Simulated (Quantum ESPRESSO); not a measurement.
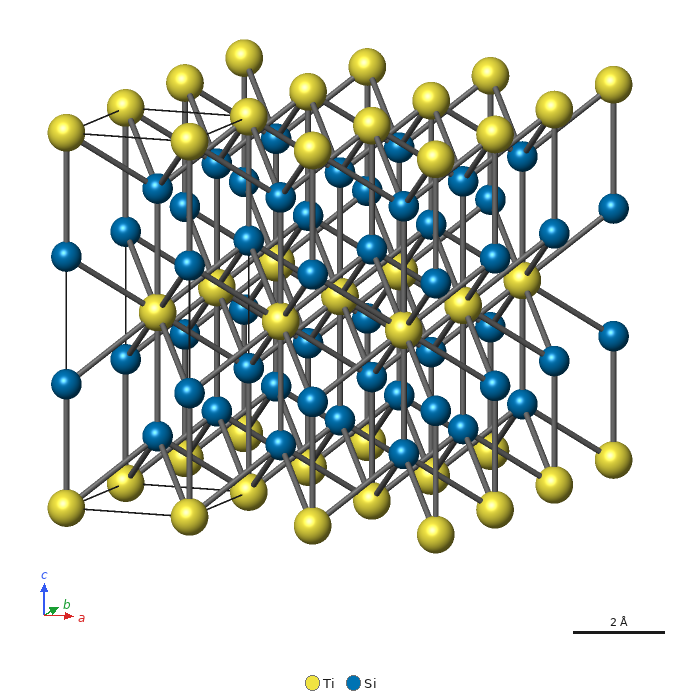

Fig. 1: The structure (ball-and-stick view of the cell 2 times as large as that of the calculation, set on its symmetry axes, repeated 3 × 3 × 1, seen slightly off an axis). An atom can appear more than once, as a periodic image.

**Electronic-structure run, with input and output: TiSi2**

TiSi2 (3 atoms in the cell), computed with Kohn-Sham DFT of a periodic cell, PBEsol, GBRV 1.5 PBEsol, no spin polarisation (Quantum ESPRESSO 7.5).

The structure derives from a Materials Project entry.

## Input
```
&CONTROL
  calculation = 'scf'
  prefix = 'pwscf'
  outdir = './tmp'
  pseudo_dir = './pseudo'
  tprnfor = .true.
  tstress = .true.
  disk_io = 'low'
/
&SYSTEM
  ibrav = 0
  celldm(1) = 8
  nat = 3
  ntyp = 2
  ecutwfc = 45
  ecutrho = 360
  nbnd = 16
  occupations = 'smearing'
  smearing = 'fd'
  degauss = 0.00367493
/
&ELECTRONS
  conv_thr = 6d-10
  electron_maxstep = 120
  mixing_beta = 0.5
/
ATOMIC_SPECIES
Ti    47.8670 ti_pbesol_v1.4.uspp.F.UPF
Si    28.0850 si_pbesol_v1.uspp.F.UPF
CELL_PARAMETERS alat
 -0.3479155870787   0.4044320987194   0.9949604105240
  0.3479155870787  -0.4044320987194   0.9949604105240
  0.3479155870787   0.4044320987194  -0.9949604105240
ATOMIC_POSITIONS crystal
Ti     0.0000000000    0.0000000000    0.0000000000
Si     0.6700780000    0.6700780000    0.0000000000
Si     0.3299220000    0.3299220000    0.0000000000
K_POINTS automatic
12 12 12 0 0 0
```

## File bands.in
```
&CONTROL
  calculation = 'bands'
  prefix = 'pwscf'
  outdir = './tmp'
  pseudo_dir = './pseudo'
  disk_io = 'low'
  verbosity = 'high'
/
&SYSTEM
  ibrav = 0
  celldm(1) = 8
  nat = 3
  ntyp = 2
  ecutwfc = 45
  ecutrho = 360
  nbnd = 16
  occupations = 'smearing'
  smearing = 'fd'
  degauss = 0.00367493
/
&ELECTRONS
  conv_thr = 1d-08
  electron_maxstep = 120
  mixing_beta = 0.5
  diago_full_acc = .true.
  startingwfc = 'random'
/
ATOMIC_SPECIES
Ti    47.8670 ti_pbesol_v1.4.uspp.F.UPF
Si    28.0850 si_pbesol_v1.uspp.F.UPF
CELL_PARAMETERS alat
 -0.3479155870787   0.4044320987194   0.9949604105240
  0.3479155870787  -0.4044320987194   0.9949604105240
  0.3479155870787   0.4044320987194  -0.9949604105240
ATOMIC_POSITIONS crystal
Ti     0.0000000000    0.0000000000    0.0000000000
Si     0.6700780000    0.6700780000    0.0000000000
Si     0.3299220000    0.3299220000    0.0000000000
K_POINTS crystal
60
 0.0000000000  0.0000000000  0.0000000000 1
-0.0467614407  0.0467614407  0.0467614407 1
-0.0935228815  0.0935228815  0.0935228815 1
-0.1402843222  0.1402843222  0.1402843222 1
-0.1870457629  0.1870457629  0.1870457629 1
-0.2338072037  0.2338072037  0.2338072037 1
-0.2805686444  0.2805686444  0.2805686444 1
-0.3327419898  0.3327419898  0.2283952990 1
-0.3849153352  0.3849153352  0.1762219536 1
-0.4370886807  0.4370886807  0.1240486082 1
-0.4892620261  0.4892620261  0.0718752627 1
-0.5000000000  0.5000000000  0.0000000000 1
-0.7500000000  0.2500000000  0.2500000000 1
-0.7000000000  0.2000000000  0.3000000000 1
-0.6500000000  0.1500000000  0.3500000000 1
-0.6000000000  0.1000000000  0.4000000000 1
-0.5500000000  0.0500000000  0.4500000000 1
-0.5000000000  0.0000000000  0.5000000000 1
-0.6097156778 -0.1402843222  0.6097156778 1
-0.7194313556 -0.2805686444  0.7194313556 1
-0.6755450845 -0.3244549155  0.6755450845 1
-0.6316588134 -0.3683411866  0.6316588134 1
-0.5877725422 -0.4122274578  0.5877725422 1
-0.5438862711 -0.4561137289  0.5438862711 1
-0.5000000000 -0.5000000000  0.5000000000 1
-0.3750000000 -0.3750000000  0.3750000000 1
-0.2500000000 -0.2500000000  0.2500000000 1
-0.1250000000 -0.1250000000  0.1250000000 1
 0.0000000000  0.0000000000  0.0000000000 1
-0.0416152312  0.0416152312 -0.0416152312 1
-0.0832304624  0.0832304624 -0.0832304624 1
-0.1248456936  0.1248456936 -0.1248456936 1
-0.1664609248  0.1664609248 -0.1664609248 1
-0.2080761560  0.2080761560 -0.2080761560 1
-0.2496913871  0.2496913871 -0.2496913871 1
-0.2913066183  0.2913066183 -0.2913066183 1
-0.3956533092  0.1456533092 -0.1456533092 1
-0.5000000000  0.0000000000  0.0000000000 1
-0.5312500000  0.0312500000  0.0312500000 1
-0.5625000000  0.0625000000  0.0625000000 1
-0.5937500000  0.0937500000  0.0937500000 1
-0.6250000000  0.1250000000  0.1250000000 1
-0.6562500000  0.1562500000  0.1562500000 1
-0.6875000000  0.1875000000  0.1875000000 1
-0.7187500000  0.2187500000  0.2187500000 1
-0.7500000000  0.2500000000  0.2500000000 1
-0.5107379739  0.5107379739 -0.0718752627 1
-0.4793906374  0.4793906374 -0.1032225993 1
-0.4480433009  0.4480433009 -0.1345699358 1
-0.4166959644  0.4166959644 -0.1659172723 1
-0.3853486279  0.3853486279 -0.1972646088 1
-0.3540012914  0.3540012914 -0.2286119453 1
-0.3226539548  0.3226539548 -0.2599592818 1
-0.2913066183  0.2913066183 -0.2913066183 1
-0.7086933817 -0.2913066183  0.2913066183 1
-0.6669547053 -0.3330452947  0.3330452947 1
-0.6252160290 -0.3747839710  0.3747839710 1
-0.5834773527 -0.4165226473  0.4165226473 1
-0.5417386763 -0.4582613237  0.4582613237 1
-0.5000000000 -0.5000000000  0.5000000000 1
```

Run on 2 threads of Arm Neoverse V2, 24 GiB of memory available, shared host.

Launched with:
```bash
OMP_NUM_THREADS=1 mpirun -n 2 pw.x -nk 2 -in pw.in > pw.out
OMP_NUM_THREADS=1 mpirun -n 2 pw.x -nk 2 -in bands.in > bands.out
```

## The program's output
```
This program is part of the open-source Quantum ESPRESSO suite
     for quantum simulation of materials; please cite
         "P. Giannozzi et al., J. Phys.:Condens. Matter 21 395502 (2009);
         "P. Giannozzi et al., J. Phys.:Condens. Matter 29 465901 (2017);
         "P. Giannozzi et al., J. Chem. Phys. 152 154105 (2020);
          URL
     in publications or presentations arising from this work. More details at

     Message from routine setup:
     using ibrav=0 with symmetry is DISCOURAGED, use correct ibrav instead

     K-points division:     npool     =       2
     Subspace diagonalization in iterative solution of the eigenvalue problem:
     a serial algorithm will be used

     G-vector sticks info
     --------------------
     sticks:   dense  smooth     PW     G-vecs:    dense   smooth      PW
     Sum        1953     979    363                33063    11719    2731

     Using Slab Decomposition

     bravais-lattice index     =            0
     lattice parameter (alat)  =       8.0000  a.u.
     unit-cell volume          =     286.7182 (a.u.)^3
     number of atoms/cell      =            3
     number of atomic types    =            2
     number of electrons       =        20.00
     number of Kohn-Sham states=           16
     kinetic-energy cutoff     =      45.0000  Ry
     charge density cutoff     =     360.0000  Ry
     scf convergence threshold =      6.0E-10
     mixing beta               =       0.5000
     number of iterations used =            8  plain     mixing
     Exchange-correlation= SLA  PW   PSX  PSC
                           (   1   4  10   8   0   0   0)

     celldm(1)=   8.000000  celldm(2)=   0.000000  celldm(3)=   0.000000
     celldm(4)=   0.000000  celldm(5)=   0.000000  celldm(6)=   0.000000

     crystal axes: (cart. coord. in units of alat)
               a(1) = (  -0.347916   0.404432   0.994960 )
               a(2) = (   0.347916  -0.404432   0.994960 )
               a(3) = (   0.347916   0.404432  -0.994960 )

     reciprocal axes: (cart. coord. in units 2 pi/alat)
               b(1) = ( -0.000000  1.236301  0.502533 )
               b(2) = (  1.437130 -0.000000  0.502533 )
               b(3) = (  1.437130  1.236301  0.000000 )

     PseudoPot. # 1 for Ti read from file:
     ti_pbesol_v1.4.uspp.F.UPF
     Pseudo is Ultrasoft + core correction, Zval = 12.0
     Generated by new atomic code, or converted to UPF format
     Using radial grid of  851 points,  6 beta functions with:
                l(1) =   0
                l(2) =   0
                l(3) =   1
                l(4) =   1
                l(5) =   2
                l(6) =   2
     Q(r) pseudized with  6 coefficients,  rinner =    1.000   1.000   1.000
                                                       1.000   1.000

     PseudoPot. # 2 for Si read from file:
     si_pbesol_v1.uspp.F.UPF
     Pseudo is Ultrasoft + core correction, Zval =  4.0
     Generated by new atomic code, or converted to UPF format
     Using radial grid of  899 points,  6 beta functions with:
                l(1) =   0
                l(2) =   0
                l(3) =   1
                l(4) =   1
                l(5) =   2
                l(6) =   2
     Q(r) pseudized with  8 coefficients,  rinner =    0.900   0.900   0.900
                                                       0.900   0.900

     atomic species   valence    mass     pseudopotential
     Ti               12.00    47.86700     Ti( 1.00)
     Si                4.00    28.08500     Si( 1.00)

      8 Sym. Ops., with inversion, found

   Cartesian axes

     site n.     atom                  positions (alat units)
         1        Ti     tau(   1) = (   0.0000000   0.0000000   0.0000000  )
         2        Si     tau(   2) = (   0.0000000   0.0000000   1.3334022  )
         3        Si     tau(   3) = (  -0.0000000   0.0000000   0.6565187  )

     number of k points=   280  Fermi-Dirac smearing, width (Ry)=  0.0037

     Number of k-points >= 100: set verbosity='high' to print them.

     Dense  grid:    33063 G-vectors     FFT dimensions: (  60,  60,  60)

     Smooth grid:    11719 G-vectors     FFT dimensions: (  40,  40,  40)

     Check: negative core charge=   -0.000006

     Initial potential from superposition of free atoms

     starting charge      18.9987, renormalised to      20.0000

     negative rho (up, down):  9.806E-04 0.000E+00
     Starting wfcs are   18 randomized atomic wfcs

     Self-consistent Calculation

     iteration #  1     ecut=    45.00 Ry     beta= 0.50
     Davidson diagonalization with overlap
     ethr =  1.00E-02,  avg # of iterations =  3.5

     Threshold (ethr) on eigenvalues was too large:
     Diagonalizing with lowered threshold

     Davidson diagonalization with overlap
     ethr =  6.72E-04,  avg # of iterations =  2.0

     negative rho (up, down):  9.214E-04 0.000E+00

     total energy              =    -138.34584127 Ry
     estimated scf accuracy    <       0.14837068 Ry

     iteration #  2     ecut=    45.00 Ry     beta= 0.50
     Davidson diagonalization with overlap
     ethr =  7.42E-04,  avg # of iterations =  2.4

     negative rho (up, down):  6.957E-04 0.000E+00

     total energy              =    -138.35839749 Ry
     estimated scf accuracy    <       0.05657839 Ry

     iteration #  3     ecut=    45.00 Ry     beta= 0.50
     Davidson diagonalization with overlap
     ethr =  2.83E-04,  avg # of iterations =  2.5

     negative rho (up, down):  6.622E-04 0.000E+00

     total energy              =    -138.37051155 Ry
     estimated scf accuracy    <       0.03463004 Ry

     iteration #  4     ecut=    45.00 Ry     beta= 0.50
     Davidson diagonalization with overlap
     ethr =  1.73E-04,  avg # of iterations =  1.5

     negative rho (up, down):  6.062E-04 0.000E+00

     total energy              =    -138.37558016 Ry
     estimated scf accuracy    <       0.00026529 Ry

     iteration #  5     ecut=    45.00 Ry     beta= 0.50
     Davidson diagonalization with overlap
     ethr =  1.33E-06,  avg # of iterations =  6.7

     negative rho (up, down):  5.778E-04 0.000E+00

     total energy              =    -138.37572782 Ry
     estimated scf accuracy    <       0.00009781 Ry

     iteration #  6     ecut=    45.00 Ry     beta= 0.50
     Davidson diagonalization with overlap
     ethr =  4.89E-07,  avg # of iterations =  2.4

     negative rho (up, down):  5.723E-04 0.000E+00

     total energy              =    -138.37574923 Ry
     estimated scf accuracy    <       0.00002549 Ry

     iteration #  7     ecut=    45.00 Ry     beta= 0.50
     Davidson diagonalization with overlap
     ethr =  1.27E-07,  avg # of iterations =  1.6

     negative rho (up, down):  5.709E-04 0.000E+00

     total energy              =    -138.37575388 Ry
     estimated scf accuracy    <       0.00000026 Ry

     iteration #  8     ecut=    45.00 Ry     beta= 0.50
     Davidson diagonalization with overlap
     ethr =  1.30E-09,  avg # of iterations =  4.7

     negative rho (up, down):  5.709E-04 0.000E+00

     total energy              =    -138.37575424 Ry
     estimated scf accuracy    <          2.9E-09 Ry

     iteration #  9     ecut=    45.00 Ry     beta= 0.50
     Davidson diagonalization with overlap
     ethr =  1.44E-11,  avg # of iterations =  3.8

     negative rho (up, down):  5.708E-04 0.000E+00

     total energy              =    -138.37575424 Ry
     estimated scf accuracy    <          4.5E-09 Ry

     iteration # 10     ecut=    45.00 Ry     beta= 0.50
     Davidson diagonalization with overlap
     ethr =  1.44E-11,  avg # of iterations =  2.2

     negative rho (up, down):  5.709E-04 0.000E+00

     End of self-consistent calculation

     Number of k-points >= 100: set verbosity='high' to print the bands.

     the Fermi energy is    12.3125 ev

!    total energy              =    -138.37575424 Ry
     estimated scf accuracy    <          4.8E-12 Ry
     smearing contrib. (-TS)   =      -0.00082238 Ry
     internal energy E=F+TS    =    -138.37493187 Ry

     The total energy is F=E-TS. E is the sum of the following terms:
     one-electron contribution =     -46.70764057 Ry
     hartree contribution      =      32.54515122 Ry
     xc contribution           =     -26.66183195 Ry
     ewald contribution        =     -97.55061058 Ry

     convergence has been achieved in  10 iterations

     negative rho (up, down):  5.709E-04 0.000E+00

     Forces acting on atoms (cartesian axes, Ry/au):

     atom    1 type  1   force =     0.00000000    0.00000000    0.00000000
     atom    2 type  2   force =     0.00000000    0.00000000   -0.00254074
     atom    3 type  2   force =     0.00000000    0.00000000    0.00254074

     Total force =     0.003593     Total SCF correction =     0.000001

     Computing stress (Cartesian axis) and pressure

     negative rho (up, down):  5.709E-04 0.000E+00
          total   stress  (Ry/bohr**3)                   (kbar)     P=      -36.69
  -0.00020340   0.00000000   0.00000000          -29.92        0.00        0.00
   0.00000000  -0.00025515   0.00000000            0.00      -37.53        0.00
   0.00000000   0.00000000  -0.00028961            0.00        0.00      -42.60

=------------------------------------------------------------------------------=
   JOB DONE.
=------------------------------------------------------------------------------=
```

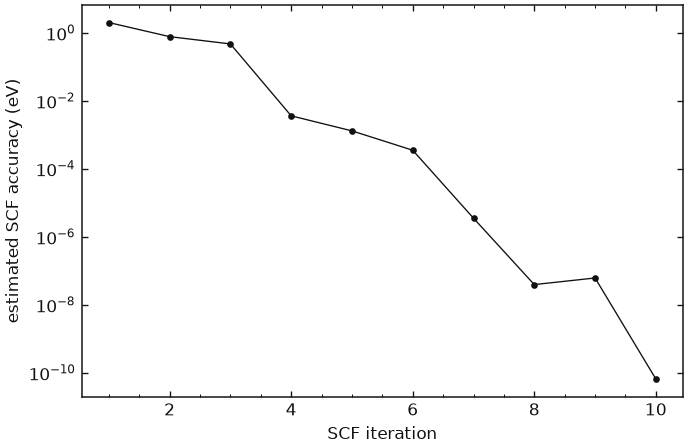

Fig. 2: Convergence of the self-consistent field: estimated SCF accuracy against the iteration. The field takes 10 iterations in all.

## Summary

```json
{"quantity": "outcome", "value": "converged"}
{"quantity": "space group (tolerance 0.01 Å)", "value": "Immm (71)"}
{"quantity": "electrons treated", "value": "20"}
{"quantity": "free energy", "value": "−1882.6980 eV"}
{"quantity": "Fermi energy", "value": "12.312 eV"}
{"quantity": "gap on the k-point mesh", "value": "none (metallic)"}
{"quantity": "pressure", "value": "−3.67 GPa"}
{"quantity": "largest force (length of the vector)", "value": "0.065 eV/Å"}
{"quantity": "wall time", "value": "1.8 min (CPU time 3.7 min)"}
{"quantity": "peak memory", "value": "0.32 GiB"}
```

## Remarks

Notes on the run: negative rho.
